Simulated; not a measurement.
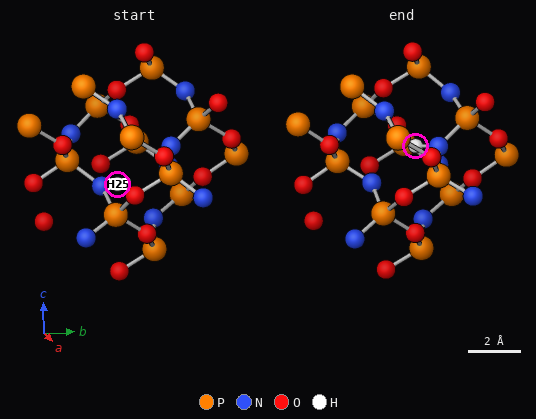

The two relaxed end points of a path for a defect cell of composition P8HN8O8 (cell charge +1) (25 atoms in the cell). The picture is a ball-and-stick view of the atoms within 4.8 Å of the middle of the path, seen slightly off an axis. The moving atom is ringed, with any periodic copies. Bonds to atoms that aren't drawn are left out.

The calculation used DFT PBE, scalar-relativistic, plane waves, PAW.

Settings: plane-wave cutoff 420 eV; k-point mesh 2 × 2 × 2; Gaussian smearing 0.02 eV; 5 movable images; climbing image.

Start:
```
CELL_PARAMETERS angstrom
6.66656 0.00000 -0.00445
0.00000 -6.67565 0.00000
-0.50258 0.00000 -7.04706
ATOMIC_POSITIONS crystal
P 0.36585 0.86503 0.50301
P 0.86740 0.36133 0.49877
P 0.37186 0.35533 0.00000
P 0.88500 0.86138 0.99223
P 0.11748 0.14415 0.25132
P 0.61426 0.63362 0.25527
P 0.12407 0.63343 0.74993
P 0.62279 0.13946 0.74786
N 0.43061 0.69340 0.36571
N 0.92925 0.18487 0.36794
N 0.45083 0.17022 0.88803
N 0.94550 0.67159 0.88284
N 0.18892 0.31810 0.12316
N 0.68705 0.81963 0.11814
N 0.18816 0.81762 0.63013
N 0.68592 0.32157 0.62512
O 0.56749 0.44138 0.12731
O 0.06856 0.93960 0.12899
O 0.56675 0.94121 0.62364
O 0.06499 0.43975 0.62120
O 0.81327 0.56623 0.37542
O 0.31076 0.06551 0.38213
O 0.82326 0.05569 0.87081
O 0.32255 0.54847 0.86807
H 0.58397 0.93467 0.10646
```

End:
```xyz
25
Lattice="6.6666 0.0000 -0.0044 0.0000 -6.6756 0.0000 -0.5026 0.0000 -7.0471" Properties=species:S:1:pos:R:3 pbc="T T T"
P     2.1979   -5.7133   -3.5344
P     5.5077   -2.4458   -3.5645
P     1.9912   -2.4471   -7.0483
P     5.3170   -5.7446   -7.0358
P     0.7783   -0.9254   -1.7076
P     4.0200   -4.3036   -1.7645
P     0.4063   -4.2635   -5.2772
P     3.7271   -0.9010   -5.3093
N     2.7385   -4.5521   -2.6316
N     6.0619   -1.2041   -2.5984
N     2.4787   -1.2175   -6.2042
N     5.7996   -4.5289   -6.1712
N     1.2365   -2.1923   -0.9370
N     4.6028   -5.5393   -0.9758
N     0.8844   -5.4415   -4.3555
N     4.2279   -2.0467   -4.3419
O     3.7576   -3.0142   -0.8346
O     0.4277   -6.3039   -0.8517
O     3.4206   -6.2383   -4.4572
O     0.1075   -2.8957   -4.4077
O     5.2602   -3.7292   -2.6626
O     1.9332   -0.4032   -2.6722
O     5.0058   -0.3925   -6.1602
O     1.6620   -3.7400   -6.1408
H     5.3806   -0.4361   -2.5157
```

Q: What barrier does the band find between them, and by what path?

A: The two ends have the same energy, and the highest point, image 4, lies 0.55 eV above the start. The H atom travels furthest, 2.50 Å from end to end, along [2 1 2], on a path that bends up to 0.33 Å away from the straight line. At the highest image its nearest neighbour (N) is 1.35 Å away, against 1.03 Å at the start, and the surrounding atoms stand up to 0.48 Å off the mean of their end positions. Breaking: H–N (1.03 → 2.33 Å). Forming: H–N (3.30 → 1.03 Å). The band is converged.

Energies of the converged images:

```json
{"image": "0", "path (Å)": "0.00", "E (eV)": "0.000"}
{"image": "1", "path (Å)": "0.59", "E (eV)": "0.025"}
{"image": "2", "path (Å)": "1.19", "E (eV)": "0.069"}
{"image": "3", "path (Å)": "1.78", "E (eV)": "0.145"}
{"image": "4", "path (Å)": "2.38", "E (eV)": "0.555"}
{"image": "5", "path (Å)": "2.98", "E (eV)": "0.071"}
{"image": "6", "path (Å)": "3.59", "E (eV)": "0.000"}
```

The geometry at the top of the path:

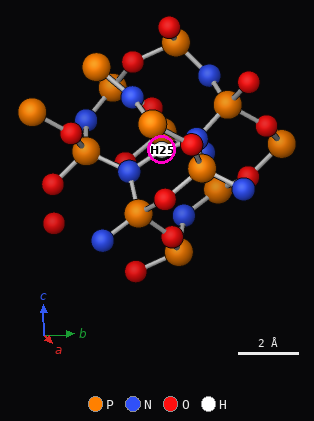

Limits of the set-up: the periodic images lie only 6.7 Å apart, so the values are limited by the cell's size; the cell is charged, on a uniform background, and energies carry no finite-size correction.

The run took 6.6 min on 4 threads of Arm Neoverse V1, with other jobs on the host, peak memory 1.4 GiB.
